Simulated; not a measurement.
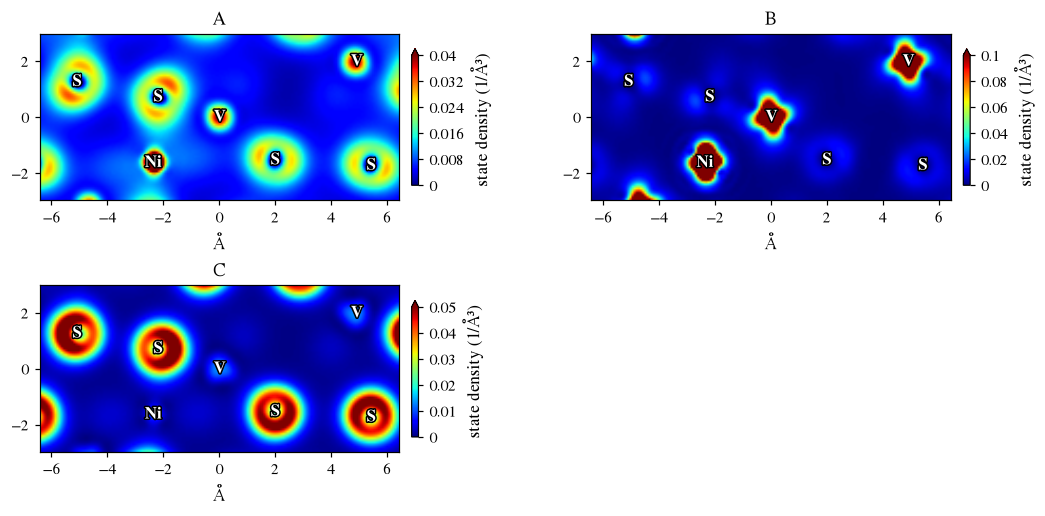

V2NiS4: densities of the states in three energy windows, on the (010) plane of the conventional cell.

Space group C2/m; computed without spin polarisation. The cell comes from a database of computed structures, not from a measurement.

The calculation used an electronic-structure code, DFT PBE, scalar-relativistic, plane waves, PAW.

The plotted fields are those of the smooth pseudo-waves, so they aren't physical inside the PAW spheres.

Question: The windows, about the Fermi level, are −15.4 to −12.8 eV, −7.5 to −5.0 eV and −1.2 to 0.0 eV. Which panel shows which?

Answer: Panel A: −7.5 to −5.0 eV, the lower third of the occupied valence band, mainly S 3p (75 %) and V 3d (10 %).
Panel B: −1.2 to 0.0 eV, the filled states just under the Fermi level, mainly V 3d (55 %), Ni 3d (25 %) and S 3p (20 %).
Panel C: −15.4 to −12.8 eV, a separate group of bands (semicore or deep states), mainly S 3s (80 %).
The characters are Löwdin shares on a minimal set of atomic orbitals.

The run took 18 s on 2 threads of AMD EPYC 7R43 64-Core Processor (Zen 3), on a shared host, peak memory 0.73 GiB.
